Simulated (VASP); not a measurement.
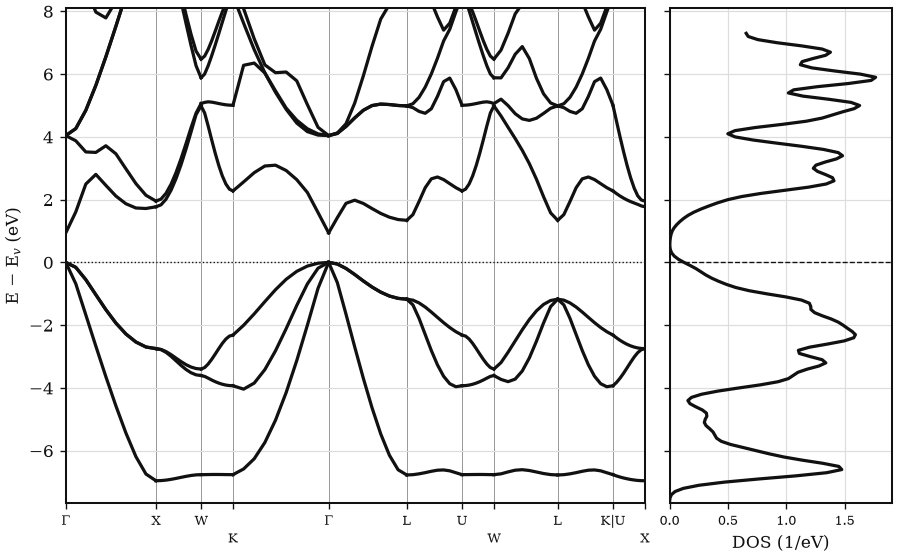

Band structure and density of states. Energies are counted from the top of the valence band. The DOS curve is built from the levels of the k mesh with Gaussians 0.55 eV wide, which also blur the band edges; ripples of that width can come from the mesh.

**What lattice type does the k path imply?**

A face-centred cubic lattice: the path Γ–X–W–K–Γ–L–U–W–L–K|U–X runs through the special points of its Brillouin zone.

The VASP input:

INCAR:
```
SYSTEM = GaAs
PREC = Accurate
ENCUT = 520
EDIFF = 1E-6
ISMEAR = 0
SIGMA = 0.02
LREAL = .FALSE.
LASPH = .TRUE.
NELM = 80
ALGO = Normal
ISIF = 2
LWAVE = .FALSE.
LCHARG = .FALSE.
METAGGA = R2SCAN
LMIXTAU = .TRUE.
NBANDS = 16
```

KPOINTS:
```
Automatic mesh
0
G
  8 8 8
  0 0 0
```

POSCAR:
```
GaAs                                    
1.0
   -0.0000000000      2.8336428622      2.8336428622
    2.8336428622      0.0000000000      2.8336428622
    2.8336428622      2.8336428622      0.0000000000
  Ga              As            
     1     1
Direct
     0.0000000000000000    0.0000000000000000    0.0000000000000000
     0.7500000000000000    0.7500000000000000    0.7500000000000000
```

KPOINTS_OPT:
```
path GXWKGLUWLK,UX
10
line-mode
reciprocal
 0.0000000000  0.0000000000  0.0000000000  G
 0.5000000000  0.0000000000  0.5000000000  X

 0.5000000000  0.0000000000  0.5000000000  X
 0.5000000000  0.2500000000  0.7500000000  W

 0.5000000000  0.2500000000  0.7500000000  W
 0.3750000000  0.3750000000  0.7500000000  K

 0.3750000000  0.3750000000  0.7500000000  K
 0.0000000000  0.0000000000  0.0000000000  G

 0.0000000000  0.0000000000  0.0000000000  G
 0.5000000000  0.5000000000  0.5000000000  L

 0.5000000000  0.5000000000  0.5000000000  L
 0.6250000000  0.2500000000  0.6250000000  U

 0.6250000000  0.2500000000  0.6250000000  U
 0.5000000000  0.2500000000  0.7500000000  W

 0.5000000000  0.2500000000  0.7500000000  W
 0.5000000000  0.5000000000  0.5000000000  L

 0.5000000000  0.5000000000  0.5000000000  L
 0.3750000000  0.3750000000  0.7500000000  K

 0.6250000000  0.2500000000  0.6250000000  U
 0.5000000000  0.0000000000  0.5000000000  X
```

System: zincblende GaAs, space group F-43m, 2 atoms in the primitive cell.

Method: r2SCAN, VASP PAW PBE potentials, release 64 (Ga_d, As), no spin polarisation, no spin-orbit coupling, 8×8×8 k mesh, 520 eV cutoff, Gaussian smearing of 0.02 eV (VASP 6.6.1).

**What does the band structure say about the gap?**

The bands leave a gap. The gap along this path is 0.94 eV and direct: both edges lie at Γ.

**What are the direct gaps at L, X and U?**

The direct gaps are 2.51 eV at L, 4.52 eV at X and 4.59 eV at U.

**How much do the top valence band and the lowest conduction band disperse along the path?**

The top valence band spans 3.4 eV and the lowest conduction band 4.0 eV.

The PAW data sets were made with another functional. Spin-orbit coupling is left out, which matters for As. LDA, GGA and most meta-GGA functionals understate gaps. The cell was derived from a database entry in an earlier step, so it needn't be the measured one.

Run time: the r2SCAN band structure behind this (2 atoms in its input) took 6.1 min of wall time on one MPI rank of AMD EPYC 7R43 (Zen 3). Launch command: `mpirun -np 1 vasp_std > vasp.out`. The host was shared with other jobs.
